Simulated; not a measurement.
## Run report: Ge$_{8}$S, single-point calculation (part 3 of 3)

Continued. System: Ge$_{8}$S (slab, 9 atoms in the cell). Method: DFT, PBEsol, plane waves, PAW, no spin polarisation; cutoff 420 eV, 7×5×1 k-mesh, Gaussian smearing of 0.1 eV. The structure derives from an entry of the Crystallography Open Database.

Geometry of the input (Å; fractional positions):
```
4.0134  0.0000  0.0000
0.0000  5.6758  0.0000
0.0000  0.0000  25.0201
Ge 0.5000  0.0000  0.3397
Ge 0.0000  0.2500  0.3397
Ge 0.0000  0.5000  0.4199
Ge 0.5000  0.7500  0.4199
Ge 0.5000  -0.0032  0.5018
Ge 0.0000  0.2486  0.4999
Ge 0.0000  0.4435  0.5905
Ge 0.5000  0.8334  0.5972
S  0.0000  0.0832  0.6338
```

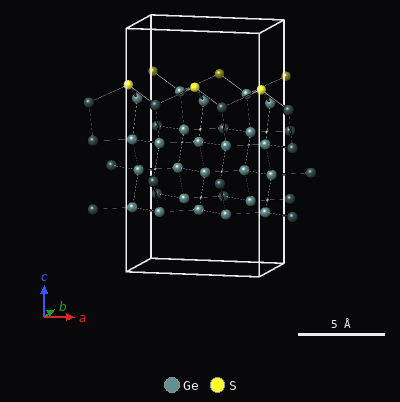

**Figure 1.** The structure (ball-and-stick view of the 2 × 1 repeat of the cell, with the vacuum cut short, seen slightly off an axis; neighbours outside the cell are drawn fainter). An atom can appear more than once, as a periodic image.

**Log, continued**
```
--- Forces (eV/Å), atoms counted from 1 ---
  atom   1  Ge    -0.00000000     0.27576027    -0.13858744
  atom   2  Ge     0.00000000    -0.31245226     0.05679146
  atom   3  Ge    -0.00000000    -0.08493124    -0.07438137
  atom   4  Ge     0.00000000     0.11719646     0.15452726
  atom   5  Ge    -0.00000000     0.00142291     0.00095127
  atom   6  Ge     0.00000000     0.00047613     0.00422323
  atom   7  Ge     0.00000000     0.00019491    -0.00178374
  atom   8  Ge     0.00000000     0.00171556    -0.00131305
  atom   9  S     -0.00000000     0.00062375    -0.00048578
  max |Σ_I F_I| component: 5.82e-5 eV/Å
--- Band table (eV; the first three rows and the last of 12) ---
  k-point 0: bands = ["-25.1774", "-25.1693", "-25.1146", "-25.1128", "-25.1027", "-25.0423", "-25.0166", "-24.9937", "-24.9907", "-24.9537", "-24.9200", "-24.8947", "-24.8828", "-24.8387", "-24.8360", "-24.8339", "-24.7770", "-24.7485", "-24.7305", "-24.7200", "-24.7103", "-24.6615", "-24.6521", "-24.6447", "-24.6418", "-24.6400", "-24.6352", "-24.6073", "-24.6036", "-24.5793", "-24.5516", "-24.5347", "-24.5345", "-24.5286", "-24.5219", "-24.4825", "-24.4820", "-24.4723", "-24.4669", "-24.4144", "-13.7913", "-12.1401", "-10.7803", "-9.4396", "-8.6281", "-8.1721", "-7.7927", "-5.7959", "-4.3267", "-3.4388", "-3.4195", "-3.3381", "-2.6545", "-2.5221", "-1.7824", "-1.3710", "-1.2637", "-0.3897", "-0.3282", "0.4302", "1.0684", "1.3453", "1.5016", "1.9861", "2.0788", "2.2177", "2.4446", "3.3077", "3.4206", "3.7809", "4.1131"]
  k-point 1: bands = ["-25.1771", "-25.1692", "-25.1144", "-25.1127", "-25.1026", "-25.0423", "-25.0169", "-24.9940", "-24.9910", "-24.9537", "-24.9194", "-24.8941", "-24.8798", "-24.8425", "-24.8358", "-24.8332", "-24.7787", "-24.7551", "-24.7248", "-24.7244", "-24.7043", "-24.6626", "-24.6564", "-24.6542", "-24.6455", "-24.6335", "-24.6282", "-24.6020", "-24.5981", "-24.5771", "-24.5546", "-24.5364", "-24.5358", "-24.5291", "-24.5214", "-24.4833", "-24.4819", "-24.4729", "-24.4672", "-24.4149", "-13.7501", "-11.9966", "-10.7362", "-9.9792", "-9.3635", "-7.4619", "-7.1400", "-6.1220", "-4.1836", "-3.7258", "-3.3730", "-2.8507", "-2.6293", "-2.3855", "-1.8115", "-1.3467", "-1.1928", "-0.6975", "-0.1824", "0.2119", "0.8095", "0.8824", "1.3457", "1.6600", "2.1175", "2.4634", "3.0171", "3.2838", "3.6689", "3.7003", "4.2044"]
  k-point 2: bands = ["-25.1764", "-25.1691", "-25.1142", "-25.1124", "-25.1025", "-25.0422", "-25.0174", "-24.9945", "-24.9915", "-24.9537", "-24.9185", "-24.8931", "-24.8728", "-24.8510", "-24.8387", "-24.8277", "-24.7807", "-24.7660", "-24.7284", "-24.7143", "-24.6995", "-24.6645", "-24.6640", "-24.6593", "-24.6491", "-24.6323", "-24.6191", "-24.5913", "-24.5891", "-24.5735", "-24.5624", "-24.5402", "-24.5364", "-24.5301", "-24.5210", "-24.4847", "-24.4819", "-24.4738", "-24.4678", "-24.4158", "-13.6785", "-11.5749", "-10.9136", "-10.5512", "-9.9050", "-7.0313", "-6.6387", "-5.8308", "-4.8354", "-3.4446", "-3.2551", "-2.6877", "-1.9918", "-1.9853", "-1.8394", "-1.4013", "-1.2419", "-1.0966", "-0.4405", "-0.3256", "0.2079", "0.8523", "1.2638", "1.7645", "2.0225", "2.6655", "2.9083", "3.5799", "3.8769", "4.3507", "4.3880"]
  k-point 11: bands = ["-25.1772", "-25.1636", "-25.1154", "-25.1131", "-25.1018", "-25.0402", "-25.0194", "-24.9942", "-24.9935", "-24.9528", "-24.9189", "-24.9073", "-24.8806", "-24.8761", "-24.7921", "-24.7777", "-24.7753", "-24.7594", "-24.7363", "-24.7351", "-24.6933", "-24.6826", "-24.6666", "-24.6611", "-24.6311", "-24.6187", "-24.6143", "-24.6029", "-24.5997", "-24.5912", "-24.5795", "-24.5443", "-24.5386", "-24.5287", "-24.5015", "-24.4956", "-24.4905", "-24.4749", "-24.4392", "-24.4178", "-13.2605", "-10.3973", "-10.0934", "-9.3668", "-9.1246", "-7.9574", "-7.6370", "-7.4067", "-7.0598", "-4.5495", "-4.0741", "-3.6476", "-3.2092", "-3.1088", "-2.5616", "-2.4800", "-1.8241", "-1.3116", "-0.6645", "-0.3588", "0.6760", "1.3266", "2.0892", "2.4835", "2.8185", "3.3013", "3.4861", "3.7960", "4.1439", "4.4593", "4.5998"]
```

**Results in brief**

- outcome: converged
- electrons treated: 118
- free energy: −34910.0715 eV
- Fermi energy: −0.408 eV
- gap on the k-point mesh: none (metallic)
- largest force (length of the vector): 0.318 eV/Å
- hardware: 2 threads of AMD EPYC (Zen 5), 32 GiB of memory available, shared host
- wall time: 15 s (CPU time 29 s)
- peak memory: 1 GiB

**Notes**

Settings noted for this run: scf.mixing.preconditioner set to kerker.
